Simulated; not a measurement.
**Geometry relaxation of TiAl (part 1 of 2)**

TiAl (2 atoms in the cell), computed with DFT PBE, scalar-relativistic, plane waves, PAW, no spin polarisation.

The structure derives from an entry of the Crystallography Open Database. Figures and captions count atoms from 1; the log counts them from 0 in places.

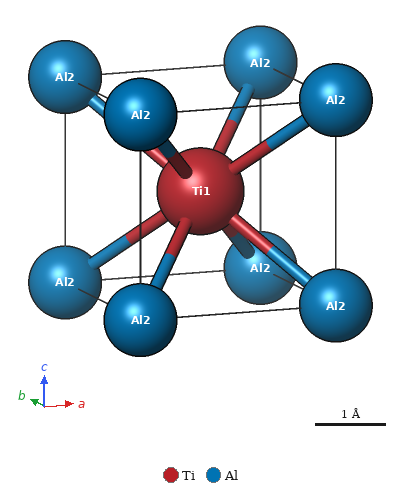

Fig. 1: The structure as given in the input (ball-and-stick view of the cell of the calculation, seen slightly off an axis; atoms are numbered from 1 in the order of the input). An atom can appear more than once, as a periodic image.

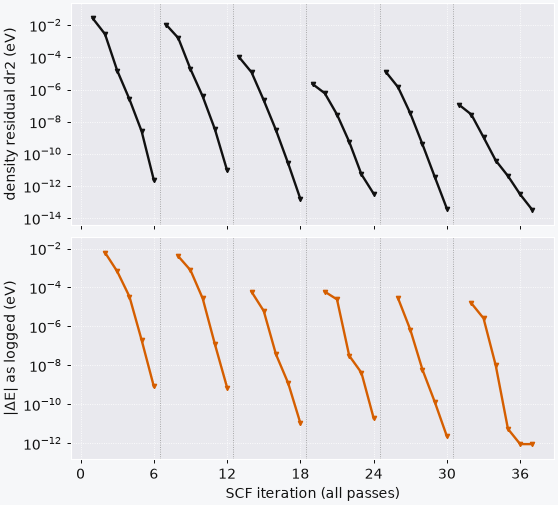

Fig. 2: Convergence of the self-consistent field: density residual dr2 and size of the energy change against the SCF iteration. The dotted lines part the SCF passes of the relaxation: geometry steps, rejected trials and re-solves on a re-selected basis. The 6 passes take 6 to 7 iterations each, 37 in all.

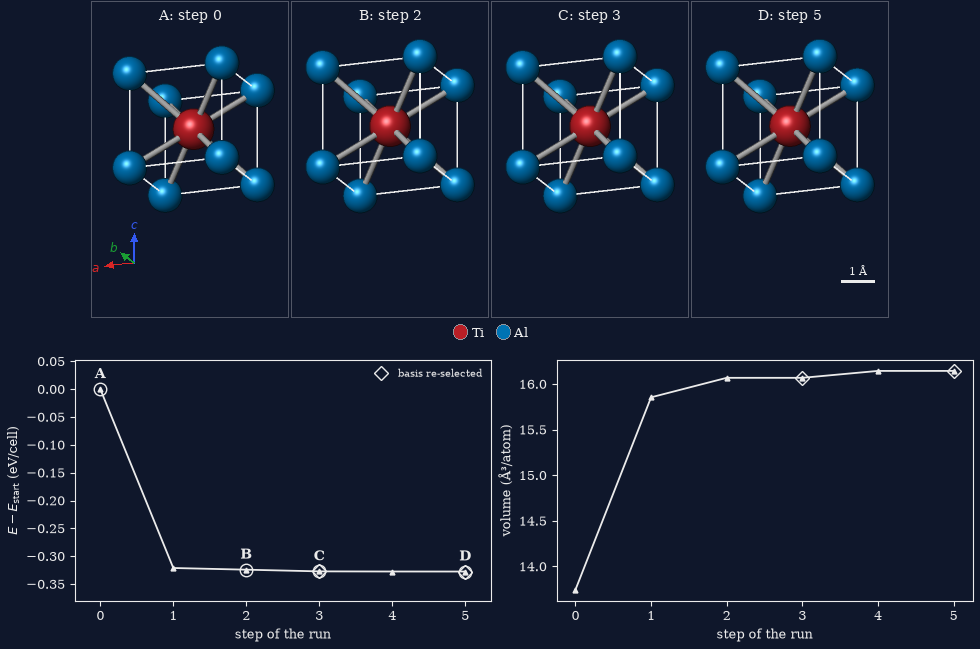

Fig. 3: Frames of the relaxation (ball-and-stick view of the cell of the calculation, seen at an oblique angle) above the curves, on which the letters mark them (the first geometry is step 0 here and step 1 in the log).

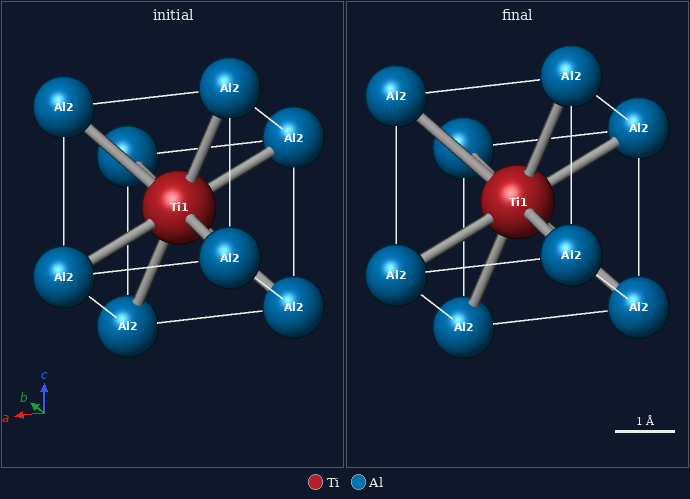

Fig. 4: Before (left) and after (right) the relaxation, at one scale (ball-and-stick view of the cell of the calculation, seen at an oblique angle). The energy falls by 0.327 eV per cell of the calculation in 3 geometry steps. All forces vanish by symmetry, so only the cell relaxes. The pressure goes from 24.92 to 0.03 GPa. The atoms keep their places relative to the cell (all moves are under 0.005 Å). The volume changes by +17.5 %, with a = b = c 3.018 → 3.184 Å (+5.5 %). Among the contacts that change: Ti1–Al2 2.614 → 2.758 Å. The space group stays Pm-3m (No. 221). The energy change given includes the shifts at the re-selections in mid-walk, which come without any move. A last SCF at the same geometry on a re-selected plane-wave basis shifts the energy by next to nothing (0.0 meV per cell of the calculation). (Atoms are counted from 1 in the order of the input.)

These pictures come from the run below.

### Input
```yaml
crystal:
  lattice:
    - [3.018, 0.0, 0.0]
    - [0.0, 3.018, 0.0]
    - [0.0, 0.0, 3.018]
  atoms:
    - { symbol: Ti, position: [0.5, 0.5, 0.5] }
    - { symbol: Al, position: [0.0, 0.0, 0.0] }
basis:
  ecutwfc: 420
kpoints:
  mp_grid: { grid: [6, 6, 6] }
hamiltonian:
  xc: pbe
scf:
  occupations: { method: gaussian, width: 0.1 }
output:
  forces: true
  stress: true
  eigenvalues: true
relax:
  adjacent_minimum: "off"
  f_tol: 0.05
  max_steps: 80
  cell: { stress_tol: 0.5 }
```

Launched with:
```bash
dft run input.yaml --threads 4 --pin off --max-ram 11264MiB --backend cpu --events-out ev --progress --plain --runs-dir out
```

### What the program printed
```
Engine: dft, x86_64-unknown-linux-gnu
Pseudopotentials: kind: paw
Pseudopotential: Ti, paw, valence charge 12, recommended cutoff 420 eV (normal), Ti.paw
Pseudopotential: Al, paw, valence charge 3, recommended cutoff 420 eV (normal), Al.paw
Functional definition: PBE
  parameter kappa = 0.804
  parameter beta = 0.06672455060314922
  exchange = pbe_x(kappa = kappa, mu = beta*pi^2/3)
  correlation = pbe_c(beta = beta)
Crystal: 2 atoms, lattice volume = 27.489 Å³
Basis set: ecut = 420 eV, 515 PW (Γ), exchange–correlation on 48×48×48 points (8 copies of the dense FFT grid, shifted against one another)
Bands: 12, of which v1, the nominal top of the filled ones, is band 8 counted from 1 (7 counted from 0)
Symmetry: 48 space group operations
Space group: Pm-3m (ITA 221), of the structure as read, at distance tolerance 3.0e-5 Å
k-points: 20 of 216
Non-local potential: Ti, projectors of the file, l = 0: 3, l = 1: 2, l = 2: 3, l = 3: 1
Non-local potential: Al, projectors of the file, l = 0: 2, l = 1: 2, l = 2: 1
PAW form: soft (Blöchl's): semilocal exchange-correlation on the pseudo side does not see the compensation charge
PAW one-centre angular grid: Ti, 590 points (default); XC on 64 Gauss nodes
PAW one-centre angular grid: Al, 110 points (default); XC on 64 Gauss nodes
Initial density: superposition of atomic densities (neutral atoms: chi_scale 0, normalization atom), corrected by the library's trained network
Initial wavefunctions: pseudopotential atomic-orbital guess
Functional: x = pbe(κ = 0.804, μ = 0.2195149727645171), c = pbe(β = 0.06672455060314922)
SCF iter   1: F=—  HF=-3037.383841 eV  |F-HF|=—  |Δ(HF+E_count)|=         —  Δρ=8.45e-3  dr2=2.65e-2  ethr=1.77e-3  ⟨swp⟩=5.0  Hψ=1231  notcnv=0
preconditioner: auto → none  [insulator: Δε(μ)=0.147 eV  Ē_g=6.041 eV  σ=0.100 eV  W_gap=0.70  n_scr=6 (ndim 8)  ℏωp=18.7 eV  f_vac=0.000  D(μ)=2.14/eV (n_scr^D=26)  ε∞_Penn≈10.6]
SCF iter   2: F=—  HF=-3037.377618 eV  |F-HF|=—  |Δ(HF+E_count)|=   6.22e-3  Δρ=2.77e-3  dr2=2.81e-3  ethr=1.77e-4  ⟨swp⟩=1.8  Hψ=424  notcnv=0  defer=1
SCF iter   3: F=—  HF=-3037.376948 eV  |F-HF|=—  |Δ(HF+E_count)|=   6.70e-4  Δρ=3.08e-4  dr2=1.52e-5  ethr=1.87e-5  ⟨swp⟩=2.0  Hψ=284  notcnv=0  defer=2
SCF iter   4: F=—  HF=-3037.376913 eV  |F-HF|=—  |Δ(HF+E_count)|=   3.43e-5  Δρ=5.22e-5  dr2=2.54e-7  ethr=1.02e-7  ⟨swp⟩=2.0  Hψ=298  notcnv=0  defer=2
iter 5 did not close the SCF: its close was put off for the readings that it lacked (scf_convergence_deferred on its scf_iter line)
SCF iter   5: F=-3037.376914 eV  HF=-3037.376914 eV  |F-HF|=2.51e-9  |Δ(HF+E_count)|=   2.00e-7  Δρ=3.05e-6  dr2=2.57e-9  ethr=1.69e-9  ⟨swp⟩=2.1  Hψ=305  notcnv=0  defer=2
SCF iter   6: F=-3037.376914 eV  HF=-3037.376914 eV  |F-HF|=1.36e-12  |Δ(HF+E_count)|=  8.30e-10  Δρ=1.68e-7  dr2=2.39e-12  ethr=1.72e-11  ⟨swp⟩=2.1  Hψ=835  notcnv=0
SCF 1 converged in 6 iterations: F = -3037.376914 eV  dr2 = 2.39e-12
  greatest PAW one-centre occupation: 0.999 electrons in one spin orbital (limit 2), on the Ti atom at site 0 (counted from 0), in its partial waves of l = 0
relax step   1: F+E_penalty+E_count = -3037.37691358 eV  Δ(F+E_penalty+E_count) = +0.000e0 eV  max|allowed force component| = 2.104e-29 eV/Å  Δτ_max = 0.0000 Å  P = +24.924 GPa  Ω = 27.489 Å³  (6 SCF iters, dr2 threshold 1.00e-7 eV, accepted)
Crystal: 2 atoms, lattice volume = 31.708 Å³
Basis set: ecut = 420 eV, 619 PW (Γ), exchange–correlation on 48×48×48 points (8 copies of the dense FFT grid, shifted against one another)
Initial density: handed on by an earlier stage of this run
Initial wavefunctions: those handed on with the density
iter 1 solved again at ethr=6.99e-5 eV; its pass at ethr=3.10e-3 eV (dr2=1.05e-2 eV) is discarded
SCF iter   1: F=—  HF=-3037.702801 eV  |F-HF|=—  |Δ(HF+E_count)|=         —  Δρ=5.89e-3  dr2=1.09e-2  ethr=6.99e-5  ⟨swp⟩=1.0  Hψ=1658  notcnv=0
preconditioner: auto → none  [insulator: Δε(μ)=0.125 eV  Ē_g=5.394 eV  σ=0.100 eV  W_gap=0.62  n_scr=6 (ndim 8)  ℏωp=17.4 eV  f_vac=0.000  D(μ)=2.43/eV (n_scr^D=26)  ε∞_Penn≈11.5]
SCF iter   2: F=—  HF=-3037.698812 eV  |F-HF|=—  |Δ(HF+E_count)|=   3.99e-3  Δρ=2.52e-3  dr2=1.61e-3  ethr=6.99e-5  ⟨swp⟩=1.9  Hψ=262  notcnv=0
SCF iter   3: F=—  HF=-3037.698043 eV  |F-HF|=—  |Δ(HF+E_count)|=   7.70e-4  Δρ=2.91e-4  dr2=1.87e-5  ethr=1.07e-5  ⟨swp⟩=2.1  Hψ=298  notcnv=0
SCF iter   4: F=—  HF=-3037.698016 eV  |F-HF|=—  |Δ(HF+E_count)|=   2.73e-5  Δρ=4.81e-5  dr2=3.78e-7  ethr=1.25e-7  ⟨swp⟩=3.0  Hψ=397  notcnv=0
iter 5 did not close the SCF: its close was put off for the readings that it lacked (scf_convergence_deferred on its scf_iter line)
SCF iter   5: F=-3037.698016 eV  HF=-3037.698016 eV  |F-HF|=3.35e-9  |Δ(HF+E_count)|=   1.22e-7  Δρ=3.97e-6  dr2=3.45e-9  ethr=2.52e-9  ⟨swp⟩=2.1  Hψ=281  notcnv=0
SCF iter   6: F=-3037.698016 eV  HF=-3037.698016 eV  |F-HF|=4.09e-12  |Δ(HF+E_count)|=  7.26e-10  Δρ=3.02e-7  dr2=9.50e-12  ethr=2.30e-11  ⟨swp⟩=1.3  Hψ=710  notcnv=0
SCF 2 converged in 6 iterations: F = -3037.698016 eV  dr2 = 9.50e-12
relax step   2: F+E_penalty+E_count = -3037.69801570 eV  Δ(F+E_penalty+E_count) = -3.211e-1 eV  max|allowed force component| = 5.374e-30 eV/Å  Δτ_max = 0.0000 Å  P = +1.990 GPa  Ω = 31.708 Å³  energy of the carried Pulay correction = -1.130e-3 eV  (6 SCF iters, dr2 threshold 2.00e-7 eV, accepted)
Crystal: 2 atoms, lattice volume = 32.136 Å³
iter 1 solved again at ethr=4.61e-7 eV; its pass at ethr=3.10e-3 eV (dr2=6.91e-5 eV) is discarded
SCF iter   1: F=—  HF=-3037.701113 eV  |F-HF|=—  |Δ(HF+E_count)|=         —  Δρ=5.49e-4  dr2=9.95e-5  ethr=4.61e-7  ⟨swp⟩=2.0  Hψ=1561  notcnv=0
preconditioner: auto → none  [insulator: Δε(μ)=0.124 eV  Ē_g=5.358 eV  σ=0.100 eV  W_gap=0.62  n_scr=6 (ndim 8)  ℏωp=17.3 eV  f_vac=0.000  D(μ)=2.42/eV (n_scr^D=26)  ε∞_Penn≈11.5]
SCF iter   2: F=—  HF=-3037.701052 eV  |F-HF|=—  |Δ(HF+E_count)|=   6.05e-5  Δρ=2.15e-4  dr2=1.19e-5  ethr=4.61e-7  ⟨swp⟩=2.1  Hψ=288  notcnv=0
SCF iter   3: F=—  HF=-3037.701046 eV  |F-HF|=—  |Δ(HF+E_count)|=   6.22e-6  Δρ=3.18e-5  dr2=2.18e-7  ethr=7.90e-8  ⟨swp⟩=2.0  Hψ=280  notcnv=0
iter 4 did not close the SCF: its close was put off for the readings that it lacked (scf_convergence_deferred on its scf_iter line)
SCF iter   4: F=-3037.701046 eV  HF=-3037.701046 eV  |F-HF|=7.21e-10  |Δ(HF+E_count)|=   3.71e-8  Δρ=4.35e-6  dr2=3.06e-9  ethr=1.45e-9  ⟨swp⟩=2.4  Hψ=321  notcnv=0
iter 5 did not close the SCF: its close was put off for the readings that it lacked (scf_convergence_deferred on its scf_iter line)
SCF iter   5: F=-3037.701046 eV  HF=-3037.701046 eV  |F-HF|=2.73e-11  |Δ(HF+E_count)|=   1.23e-9  Δρ=3.94e-7  dr2=2.58e-11  ethr=2.04e-11  ⟨swp⟩=2.7  Hψ=356  notcnv=0
SCF iter   6: F=-3037.701046 eV  HF=-3037.701046 eV  |F-HF|=9.09e-13  |Δ(HF+E_count)|=  1.09e-11  Δρ=3.87e-8  dr2=1.61e-13  ethr=1.00e-12  ⟨swp⟩=1.1  Hψ=640  notcnv=0
SCF 3 converged in 6 iterations: F = -3037.701046 eV  dr2 = 1.61e-13
relax step   3: F+E_penalty+E_count = -3037.70104583 eV  Δ(F+E_penalty+E_count) = -3.030e-3 eV  max|allowed force component| = 1.474e-29 eV/Å  Δτ_max = 0.0000 Å  P = +0.377 GPa  Ω = 32.136 Å³  energy of the carried Pulay correction = -1.235e-3 eV  (6 SCF iters, dr2 threshold 2.00e-7 eV, accepted)
Initial wavefunctions: pseudopotential atomic-orbital guess (no wavefunctions were taken with the density)
iter 1 solved again at ethr=1.74e-8 eV; its pass at ethr=3.10e-3 eV (dr2=2.60e-6 eV) is discarded
```
